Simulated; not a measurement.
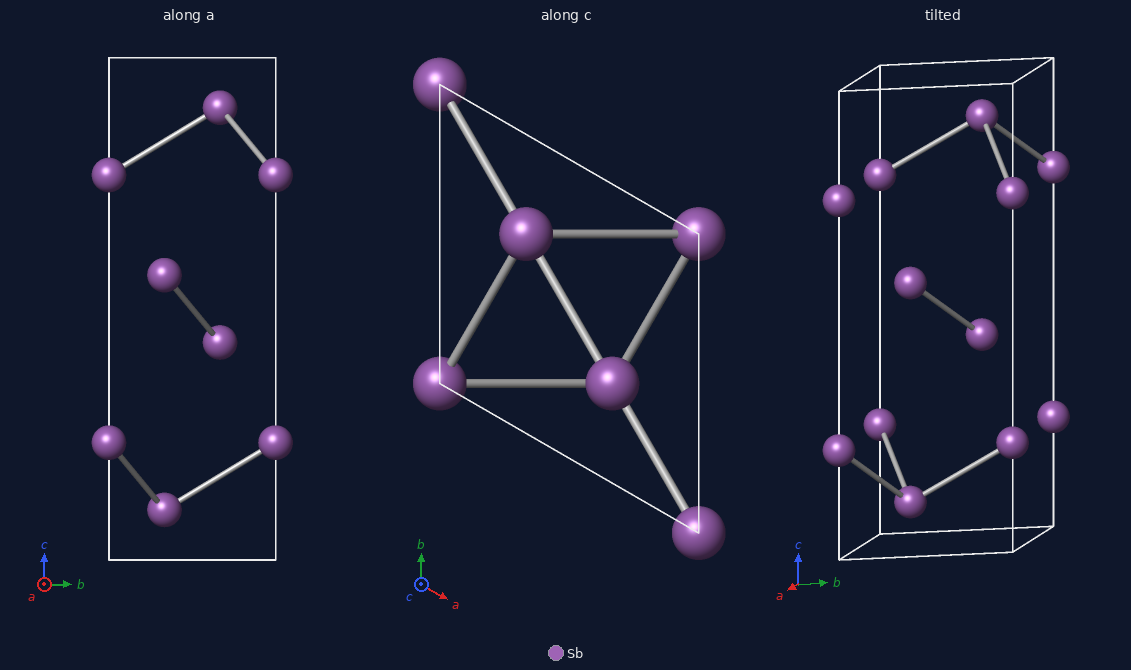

Ball-and-stick drawing of the structure, looking along the a axis, along the c axis and slightly off an axis. One conventional unit cell is framed, with atoms on its boundary repeated.

Explain the picture.

The element is antimony. Space group R-3m (No. 166), lattice rhombohedral (trigonal R). Prototype: α-arsenic (A7) type. The cell holds six atoms. The Sb atoms are each bonded to three Sb in a trigonal pyramidal arrangement. The bonds build Sb layers parallel to (001).

The structure comes from a measured structure from the Crystallography Open Database. The cell was then strained or its atoms displaced on purpose. It went into a calculation with the program.

The run behind this (2 atoms in its input) took 9.4 s (wall time) on one thread of Arm Neoverse V2, with a peak memory of 0.43 GiB. The host was shared, and the program was a development build.
